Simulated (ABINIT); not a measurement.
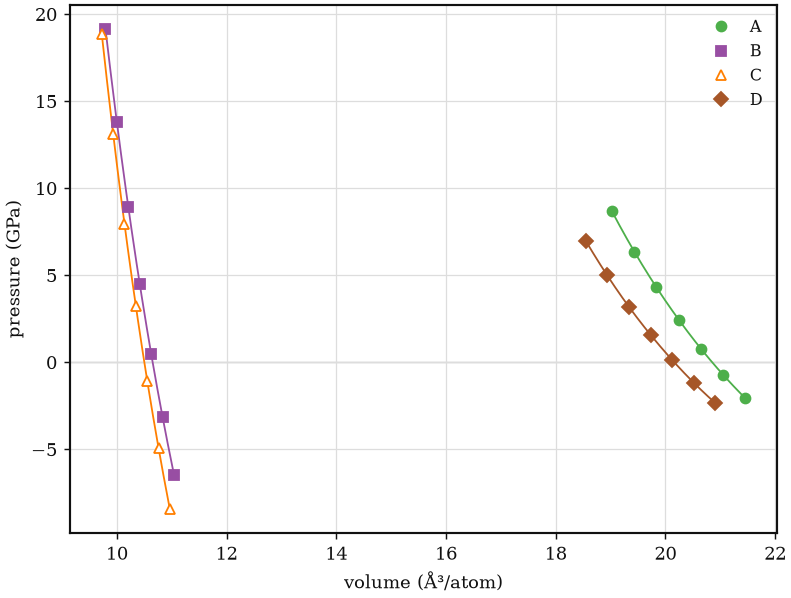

The plot gives the computed pressure against volume, with one curve for each compound, for AlN, GaP, SiC and ZnS (all in space group F-43m (No. 216)). The labels are replaced by letters.

How it was computed, with ABINIT 10.8.3: plane-wave DFT, no spin polarisation; energies at scaled volumes of the given cell, shape and fractions fixed, counted from the fit's minimum, third-order Birch-Murnaghan fit. Level: PBE.

```tsv
setting	value
occupations	Fermi–Dirac
smearing width	0.05 eV
potentials	PseudoDojo NC SR PBE v0.5 stringent
```

Which letter stands for which compound?

Answer. A: GaP; B: AlN; C: SiC; D: ZnS.

Limits of the calculation: pressures at fixed basis lie under the slope of the energies.

Run times: 4 timed runs behind this (PBE equation of state; inputs of 2 atoms) took 1.8 to 9.1 min of wall time each, on one thread of Arm Neoverse V1. Launch command: `abinit run.abi > log 2>&1`. The hosts were shared with other jobs, which can slow a run.
